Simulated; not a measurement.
Read the following structure.

```cif
data_structure
_symmetry_space_group_name_H-M 'P 1'
_symmetry_Int_Tables_number 1
_cell_length_a 11.0389
_cell_length_b 3.9298
_cell_length_c 4.2754
_cell_angle_alpha 90.000
_cell_angle_beta 90.000
_cell_angle_gamma 90.000
_cell_volume 185.47
loop_
_atom_site_label
_atom_site_type_symbol
_atom_site_fract_x
_atom_site_fract_y
_atom_site_fract_z
_atom_site_occupancy
Sn1 Sn 0.11800 0.25000 0.11500 1
Sn2 Sn 0.88200 0.75000 0.88500 1
Sn3 Sn 0.38200 0.75000 0.61500 1
Sn4 Sn 0.61800 0.25000 0.38500 1
S1 S 0.85000 0.25000 0.47800 1
S2 S 0.15000 0.75000 0.52200 1
S3 S 0.65000 0.75000 0.97800 1
S4 S 0.35000 0.25000 0.02200 1
```

Q: What crystal do these data define?

A: The structure is one of SnS. It takes space group Pnma (No. 62) on a primitive orthorhombic lattice. In the cell are 4 Sn, 4 S, which makes 4 formula units. The coordination, counted out to bonding distance, is Sn 3 and S 3.

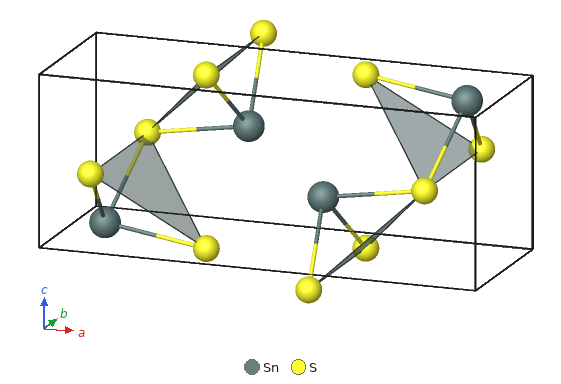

The image is a polyhedral drawing of a crystal, viewed slightly off an axis. The lines enclose the conventional unit cell; boundary atoms appear with their images. Some atoms of the next cells are drawn as well.

The picture shows a structure as deposited in the Crystallography Open Database, scaled to 96.3 % of the listed volume; the geometry isn't optimised. It was run through an electronic-structure code as a DFT input.

Cost: the run behind this (8 atoms in its input) took 2 min on one thread (processor not recorded). The program was a development build.
